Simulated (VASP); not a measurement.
System: wurtzite ZnO, space group P6_3mc (No. 186), 4 atoms in the cell. The cell is scaled at fixed shape and fractional positions. At 11.90 Å³/atom, a = 3.249 Å, c = 5.206 Å (hexagonal axes). VASP; PBEsol, VASP PAW PBE potentials, release 64 (Zn, O), no spin polarisation, no spin-orbit coupling, 9×9×5 k mesh, 520 eV cutoff, Fermi-Dirac smearing of 0.05 eV.

At 11.90 Å³/atom the lowest conduction level lies 0.69 eV (Γ) above the valence top at Γ.

How does this level move from 11.19 Å³/atom to 12.61 Å³/atom?

Answer. Γ falls by 0.17 eV. A straight line against ln V has a slope of −1.4 eV at Γ.

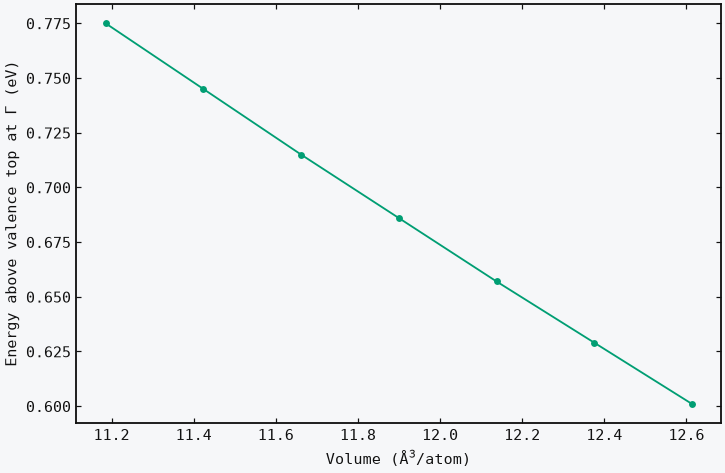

Lowest conduction level at Γ, counted from the valence-band top at Γ.

```csv
volume,Γ (eV)
11.19 Å³/atom,0.77
11.42 Å³/atom,0.75
11.66 Å³/atom,0.72
11.90 Å³/atom,0.69
12.14 Å³/atom,0.66
12.38 Å³/atom,0.63
12.61 Å³/atom,0.60
```

The PAW data sets were made with another functional. LDA, GGA and most meta-GGA functionals understate gaps.

Wall-clock times with 4 atoms in the input: PBEsol equation of state (6 runs), 38 to 56 s each; PBEsol single point, 47 s. They ran on one MPI rank of AMD EPYC 7R13 (Zen 3). Launch command: `mpirun -np 1 vasp_std > vasp.out`. Each time covers all that its run computed. The hosts were shared, so the times are rough.
